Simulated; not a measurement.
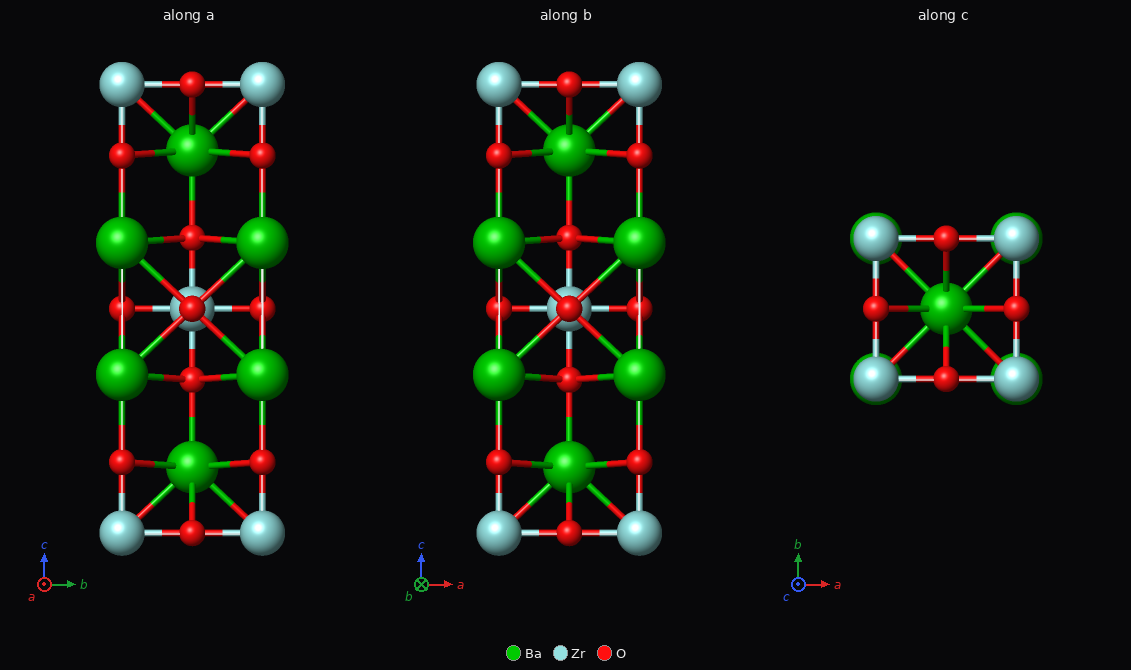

Structure drawing (ball-and-stick), viewed along the a axis, along the b axis and along the c axis. The edges of the conventional unit cell are marked.

Size of the cell: a = 4.17 Å, b = 4.17 Å, c = 13.33 Å, α = 90.00°, β = 90.00°, γ = 90.00°.

The composition is Ba$_{2}$ZrO$_{4}$.

Q: Identify the Bravais lattice.

A: Body-centred tetragonal.

Q: How many neighbours does Zr have, and of what kind?

A: Each Zr has six O in an octahedral arrangement at about 2.1 Å.

Q: Does the bonding give isolated units, chains, sheets or a framework?

A: With all bonds counted the structure is a three-dimensional framework. Leaving out the bonds to Ba, what remains is ZrO4 layers parallel to (001).

Origin of the cell: a structure as deposited in the Crystallography Open Database. The final geometry of a relaxation with DFT PBEsol, scalar-relativistic, plane waves, PAW is shown.

Run time: the PBEsol cell relaxation behind this (7 atoms in its input) took 72 s on one thread of Arm Neoverse V2, with a peak memory of 0.52 GiB. The host was shared with other jobs. The program was a development build.
